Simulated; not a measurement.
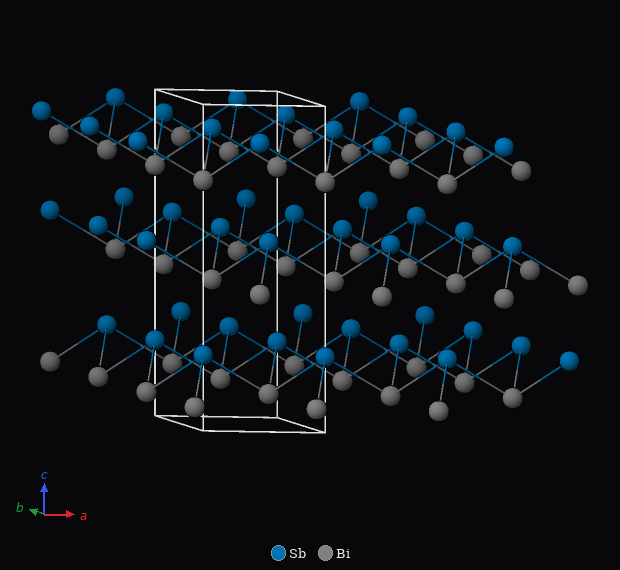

BiSb (space group R3m, No. 160). Coordinates: the input geometry of an electronic-structure calculation (not necessarily at equilibrium).

Bonds are taken as Bi–Sb below 3.3 Å; no other contact counts. The graph is simplified in the usual way: terminal and isolated atoms are pruned, two-connected atoms become edges.

What kind of net remains, and which atoms are its nodes?

A uninodal 3-connected, two-periodic (layers) net: Sb and Bi are 3-connected nodes.

Which named net is it?

It is the hcb net, known from graphene.

How do the layers lie?

The layers lie parallel to (001).

Give the point symbol of each node (shortest cycle at each angle).

Sb and Bi: 6^3.

How many nodes does the smallest cycle have?

Six.

Time and hardware: the PBE+D3(BJ) single point behind this (2 atoms in its input) took 17 s of wall time on one thread (processor not recorded). The program was a development build.
